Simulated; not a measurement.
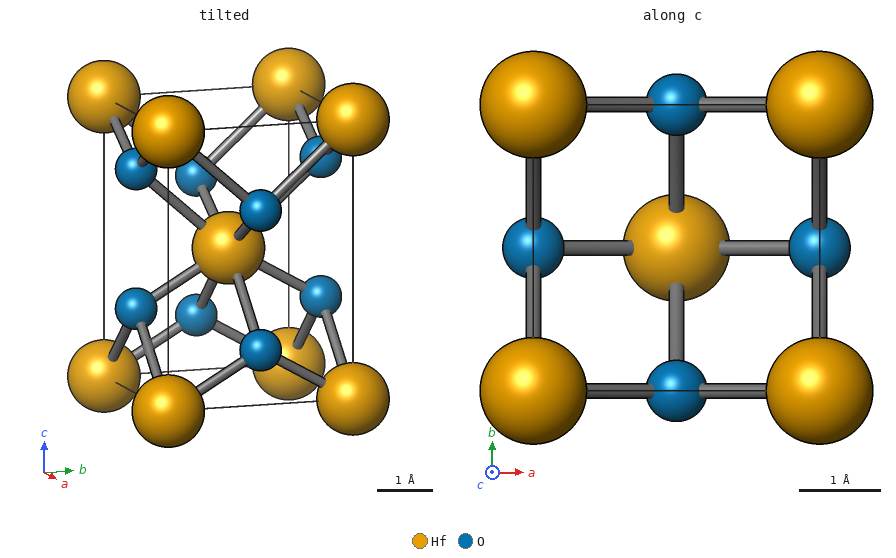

The structure above is drawn in ball-and-stick style and viewed slightly off an axis and along the c axis. Atoms at the boundary of the conventional unit cell (the box) are drawn once for each face, edge or corner they touch. Cell: a = 3.58 Å, b = 3.58 Å, c = 5.20 Å, α = 90.00°, β = 90.00°, γ = 90.00°.

Its origin is a structure listed in the Materials Project. Earlier steps of the study may have refined or changed the cell and positions. It went into a calculation with the program.

Q: What is this?

A: Its composition is HfO2. It is primitive tetragonal, space group P4_2/nmc (No. 137). Cell content 2 Hf, 4 O; Z = 2. The neighbours of Hf are eight O in a distorted cubic arrangement at about 2.1 to 2.4 Å. Around each O lie four Hf in a distorted tetrahedral arrangement at about 2.1 to 2.4 Å. Some metal-metal contacts may not be counted. The bonds build a three-dimensional framework.

The numbers come from DFT r2SCAN, scalar-relativistic, plane waves, PAW, using an energy cutoff of 500 eV, k-mesh 6×6×6, Gaussian smearing of 0.02 eV, no spin polarisation.

Q: Is the electronic structure metallic or gapped?

A: An insulator at this level, with a gap of 5.26 eV, indirect.

Q: State the Bader charges by element.

A: Hf +2.75 e; O -1.37 e.

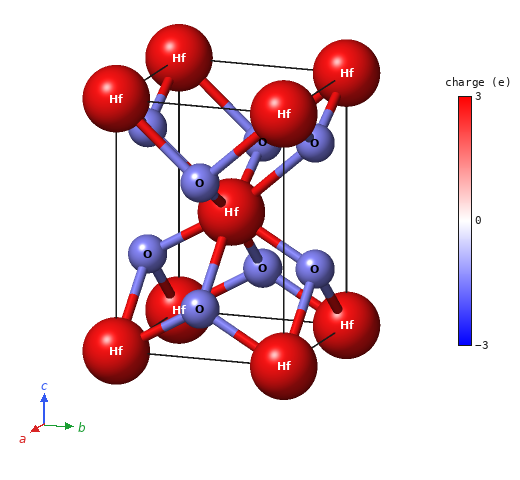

The atoms coloured by those charges. The run's cell of 6 atoms is drawn.

Q: Do the forces and the stress vanish for this geometry?

A: Yes. All forces vanish to within 0.01 eV/Å. The pressure is 0.0 GPa, close to zero.

Cost: a run of the r2SCAN single point behind this (6 atoms in its input) took 69 s on one thread of Intel Xeon Platinum 8488C (Sapphire Rapids), with a peak memory of 0.71 GiB. The command was `dft run input.yaml --threads 1 --pin off --max-ram 2560MiB --backend cpu --events-out ev --progress --plain --runs-dir out`. The host was shared, and the program was a development build.
